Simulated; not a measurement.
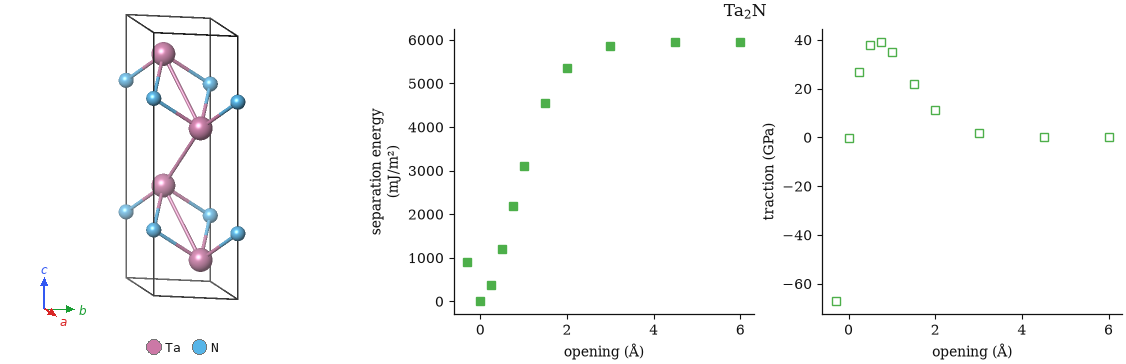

The figure shows the separation energy and traction against opening for Ta₂N, space group P-3m1 (No. 164). The cell is drawn beside the plot.

The given structure:
```
CELL_PARAMETERS angstrom
-3.10114 0.00000 0.00000
-1.55057 -2.68567 0.00000
0.00000 0.00000 9.76378
ATOMIC_POSITIONS crystal
Ta 0.66667 0.66667 0.12245
Ta 0.66667 0.66667 0.62245
Ta 0.33333 0.33333 0.87755
Ta 0.33333 0.33333 0.37755
N 0.00000 0.00000 0.75000
N 0.00000 0.00000 0.25000
```

How it was computed, with an electronic-structure code: rigid opening of a crystal across a plane by lengthening cell vector c along the normal, one cut a cell, unrelaxed, by plane-wave density functional theory with PAW datasets, free energies less that of the undisturbed cell; scalar-relativistic. Level: PBE, no spin polarisation.

- wave cutoff: 420 eV
- k mesh: 17×17×5
- occupations: Gaussian
- smearing width: 0.15 eV
- k shift: (0, 0, 0) (mesh steps)
- start: relaxed
- height of the cut: 0 (fraction of cell vector c)

Q: What work of separation does the curve reach?

A: The energy levels off at about 5950 mJ/m², the work of separating the two rigid halves, or 2970 mJ/m² for each new face on average.

Q: Does the undistorted structure sit at the bottom of the curve?

A: Yes: the energy rises on both sides of the starting structure, which is therefore a minimum along this path.

Q: Read off the course of the traction.

A: It goes from −67 GPa at opening −0.30 Å to 0 GPa at 6.00 Å, not monotonically, with a high of 39 GPa at 0.75 Å.

Run times: 11 of the runs behind this (PBE single point; inputs of 6 atoms) took 18 to 38 s of wall time each (median 23 s), on 2 threads of Intel Xeon at 2.5 GHz (Skylake/Cascade Lake). Launch command: `dft run input.yaml --threads 2 --pin off --max-ram 5120MiB --backend cpu --events-out ev --progress --plain --runs-dir out`. The hosts were shared, and the program was a development build.
